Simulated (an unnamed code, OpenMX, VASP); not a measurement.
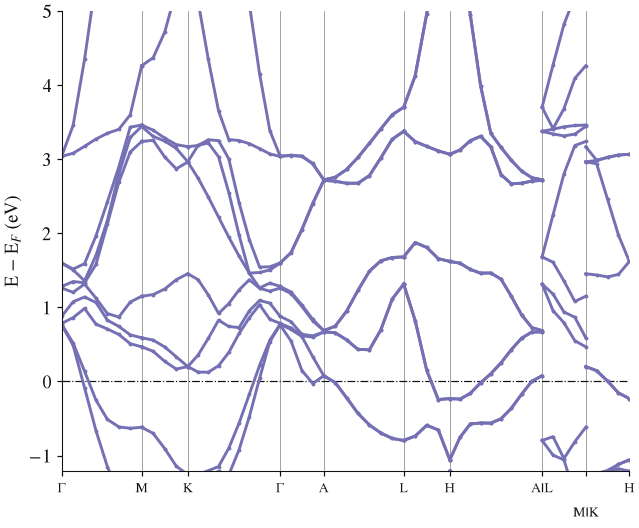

Band structure. Energies are counted from the Fermi level.

Which of these calculations gave it?
A. hcp Ti, space group P6_3/mmc, 2 atoms in the cell (a = 2.950 Å, c = 4.680 Å (hexagonal axes)); PBE
B. MnPt3, space group Pm-3m (No. 221), 4 atoms in the cell (cubic a = 3.900 Å); PBEsol
C. rocksalt TiC, space group Fm-3m (No. 225), 2 atoms in the primitive cell (cubic a = 4.340 Å); PBE

A. A metal: bands cross the Fermi level along this path. A hexagonal (primitive) lattice: the path Γ–M–K–Γ–A–L–H–A|L–M|K–H runs through the special points of its Brillouin zone.

OpenMX 3.8.5; PBE, OpenMX 2013 PBE set, Ti7.0-s3p2d2f1, grid cutoff 400 Ry, no spin polarisation, no spin-orbit coupling, 11×11×7 k mesh, Fermi-Dirac smearing of 0.05 eV.

The basis of atomic orbitals isn't converged, which shifts gaps and empty levels. Bands are joined in order of energy, so crossings between the computed points show as kinks or gaps.
